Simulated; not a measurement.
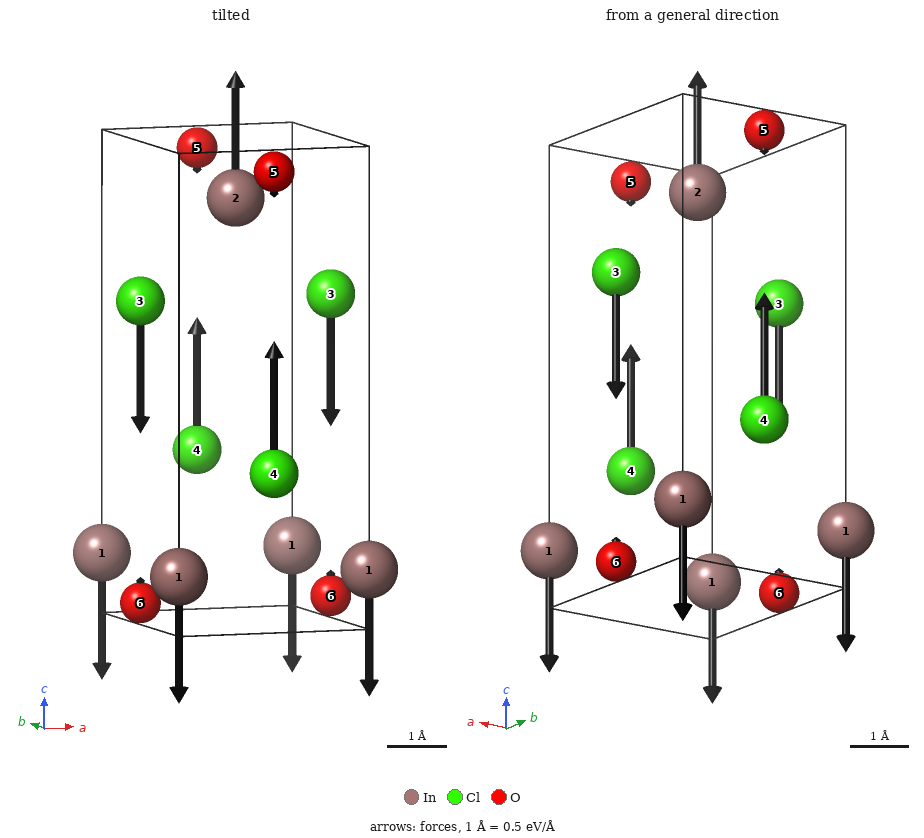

The image is a spheres-only drawing of a crystal, viewed slightly off an axis and from a general direction. The parallelepiped is the simulation cell. The arrows are the computed forces on the atoms.

System: InClO. Theory: DFT PBEsol, scalar-relativistic, plane waves, PAW. Numerical settings: wavefunction cutoff 420 eV, an 8×8×4 grid in reciprocal space, Gaussian smearing of 0.02 eV, no spin polarisation.

### Could this be the end point of a relaxation?

No. The atoms still feel forces of up to about 0.95 eV/Å, far above a usual threshold of 0.01 to 0.03 eV/Å.

The structure was taken from a structure listed in the Materials Project. The cell was then strained or its atoms displaced on purpose. It went into a calculation with the program.

Time and hardware: the PBEsol single point behind this (6 atoms in its input) needed 27 s (wall time) on one thread (processor not recorded). The program was a development build.
